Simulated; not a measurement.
The calculation's input:

```
crystal:
  lattice:
    - [0.0, 2.1982663152, 2.1982663152]
    - [2.1982663152, 0.0, 2.1982663152]
    - [2.1982663152, 2.1982663152, 0.0]
  atoms:
    - { symbol: Ta, position: [0.5, 0.5, 0.5] }
    - { symbol: "N", position: [0.0, 0.0, 0.0] }
basis:
  ecutwfc: 500
kpoints:
  mp_grid: { grid: [16, 16, 16] }
  band_path:
    path:
      - [[0.0, 0.0, 0.0], [0.5, 0.0, 0.5], [0.625, 0.25, 0.625]]
      - [[0.375, 0.375, 0.75], [0.0, 0.0, 0.0], [0.5, 0.5, 0.5], [0.5, 0.25, 0.75], [0.5, 0.0, 0.5]]
    npoints: 14
hamiltonian:
  xc: r2scan
scf:
  occupations: { method: gaussian, width: 0.1 }
  n_extra_bands: 6
output:
  forces: true
  stress: true
  eigenvalues: true
  populations: true
  dos: { projected: true, de: 0.02, nscf_kmesh: { grid: [24, 24, 24] } }
  bader: true
  write_density: true
  write_potential: true
  elf: true
  volumetric_format: npy
```

Launched as:

```sh
dft run input.yaml --threads 1 --pin off --max-ram 2560MiB --backend cpu --events-out ev --progress --plain --runs-dir out
```

Below, planes, directions and counts refer to the conventional cell (a = 4.40 Å, b = 4.40 Å, c = 4.40 Å, α = 90.00°, β = 90.00°, γ = 90.00°).

Space group Fm-3m.

Method: DFT r2SCAN, scalar-relativistic, plane waves, PAW.

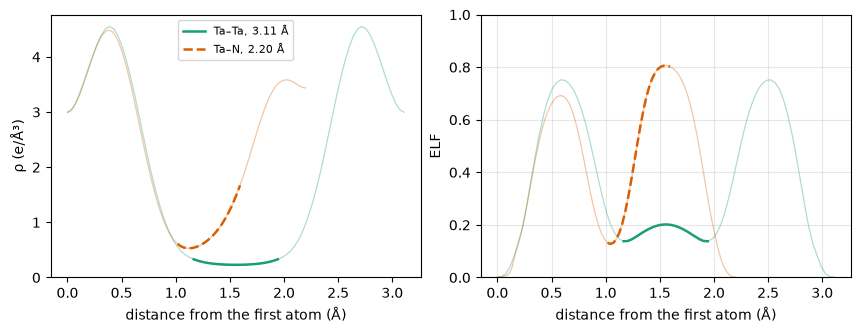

TaN. Valence charge density (pseudo) and electron localisation function along straight lines between neighbouring atoms. Thin, pale parts lie inside the atomic spheres.

The density is the valence pseudo-density of a PAW calculation; it isn't the true density close to the nuclei.

> What can be read from the curves?

Ta–Ta (3.11 Å): the density is about 0.23 e/Å³ at the midpoint; the ELF is about 0.20 at the midpoint; no localised pair shows between them.
Ta–N (2.20 Å): ρ at the midpoint is about 0.53 e/Å³; the ELF peaks at about 0.80 in the valence shell of N, 0.7 Å from its nucleus, and is about 0.15 at the midpoint (no shared electron pair shows on this line).

A run of the r2SCAN single point behind this (2 atoms in its input) needed 32 s of wall time on one thread of Arm Neoverse V1. The host was shared with other jobs. The program was a development build.
